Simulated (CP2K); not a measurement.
**Zr₂CN: density, localisation and related maps**

```cif
data_structure
_symmetry_space_group_name_H-M 'P 1'
_symmetry_Int_Tables_number 1
_cell_length_a 3.2900
_cell_length_b 3.2900
_cell_length_c 16.1179
_cell_angle_alpha 90.000
_cell_angle_beta 90.000
_cell_angle_gamma 120.000
_cell_volume 151.08
loop_
_atom_site_label
_atom_site_type_symbol
_atom_site_fract_x
_atom_site_fract_y
_atom_site_fract_z
_atom_site_occupancy
Zr1 Zr 0.00000 0.00000 0.25093 1
Zr2 Zr 0.66667 0.33333 0.58427 1
Zr3 Zr 0.33333 0.66667 0.91760 1
Zr4 Zr 0.66667 0.33333 0.08240 1
Zr5 Zr 0.33333 0.66667 0.41573 1
Zr6 Zr 0.00000 0.00000 0.74907 1
N1 N 0.33333 0.66667 0.16667 1
N2 N 0.00000 0.00000 0.50000 1
N3 N 0.66667 0.33333 0.83333 1
C1 C 0.00000 0.00000 0.00000 1
C2 C 0.66667 0.33333 0.33333 1
C3 C 0.33333 0.66667 0.66667 1
```

Space group R-3m; a cell that goes back to a database of computed crystals (as listed there, or changed since), not necessarily the ambient phase; computed pressure about −3 GPa in this cell.

Theory: Kohn-Sham DFT of a periodic cell, PBEsol, GTH-PBE with UZH-TZVP basis in CP2K 2026.2.

In a pseudopotential calculation such maps are meaningful between the atoms, not at the nuclei.

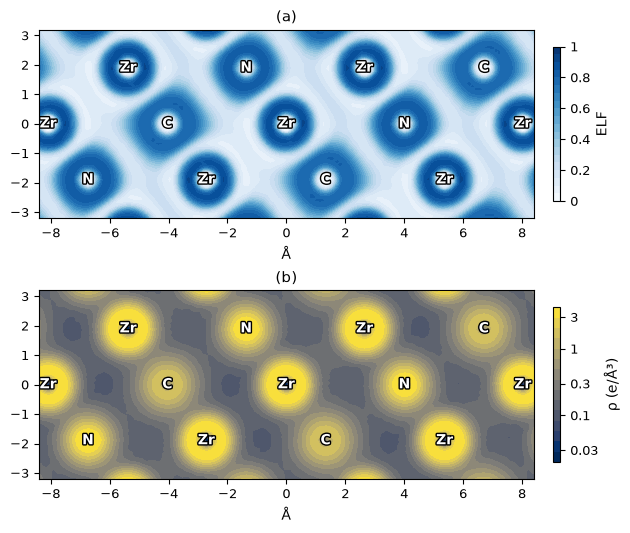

Figure 1. (a) ELF; (b) valence charge density (pseudo) on the (110) plane of the conventional cell.

### What does the map show?

The section cuts through Zr, N and C sites.
Zr–C (2.32 Å): the density is about 0.47 e/Å³ at the midpoint; the ELF peaks at about 0.80 in the valence shell of C, 0.7 Å from its nucleus, and is about 0.20 at the midpoint; no shared electron pair shows on this line.
Zr–N (2.34 Å): the density is about 0.43 e/Å³ at the midpoint; the ELF peaks at about 0.80 in the valence shell of N, 0.6 Å from its nucleus, and drops to about 0.15 between the two atoms: no shared electron pair shows on this line.
Between the atoms the lowest density in this plane is 0.1 e/Å³.
The features right at Zr lie inside the core regions, where the map follows smoothed inner orbitals and isn't to be read closely.

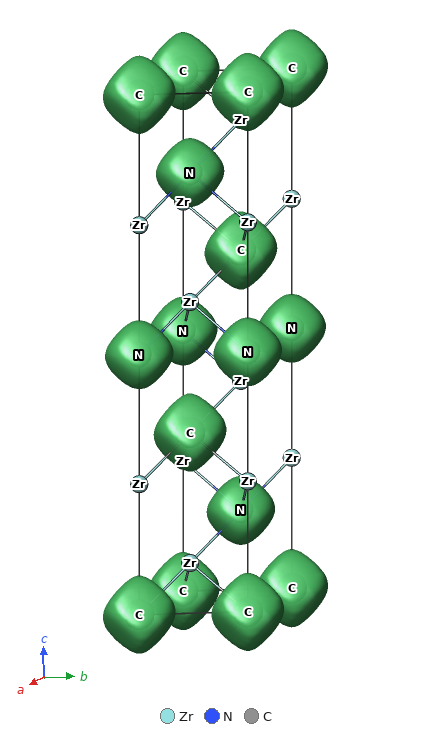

Figure 2. Isosurface of the electron localisation function at 0.6 (green), seen slightly off an axis. Only the valence region is drawn (cores and ρ < 0.01 e/Å³ removed). Sticks mark near contacts.

### Describe the localisation domains.

At this value the surface marks out three regions wrapped around C (the valence shell of each) and three regions wrapped around N (the valence shell of each), counted in one cell of 12 atoms. Any copies at cell faces, edges or corners count once.

Time and hardware: the PBEsol single point behind this (4 atoms in its input) took 3.6 min of wall time on 3 MPI ranks of Arm Neoverse V1. Launch command: `OMP_NUM_THREADS=1 mpirun -n 3 cp2k.psmp -i zr2cn_scf.inp -o zr2cn_scf.out`. The host was shared with other jobs, which can slow a run.
